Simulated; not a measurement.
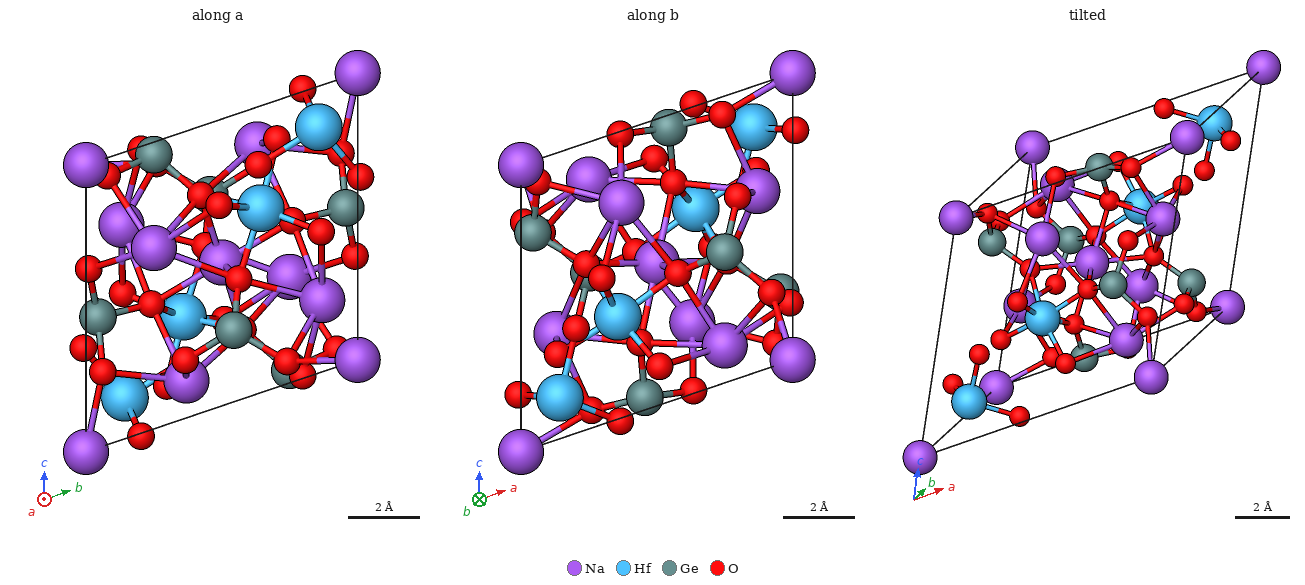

Ball-and-stick drawing of the structure, looking along the a axis, along the b axis and slightly off an axis. One unit cell is framed, with atoms on its boundary repeated.

The cell measures a = 9.19 Å, b = 9.19 Å, c = 9.19 Å, α = 61.80°, β = 61.80°, γ = 61.80°.

The composition is Na4Hf2Ge3O12.

Question: What lattice type does the structure have?

Answer: Rhombohedral (trigonal R) lattice; the crystal system is trigonal.

Question: How many neighbours does Hf have, and of what kind?

Answer: Six O in a distorted octahedral arrangement at about 2.0 to 2.1 Å.

Question: Which atoms are bonded to Na?

Answer: Each Na has six O at about 2.4 to 2.6 Å.

Starting structure: a structure listed in the Materials Project. Earlier steps of the study may have refined or changed the cell and positions. An electronic-structure calculation with the program was run on it.

At this level of theory the cell isn't at rest (compressed, at 6 GPa), so its distances can differ from those at equilibrium, the more so the softer the solid.

The run behind this (42 atoms in its input) took 1.7 min (wall time) on one thread of Arm Neoverse V2, with a peak memory of 1.5 GiB. The command was `dft run input.yaml --threads 1 --pin off --max-ram 3072MiB --backend cpu --events-out ev --progress --plain --runs-dir out`. The host was shared, so the time is rough. The program was a development build.
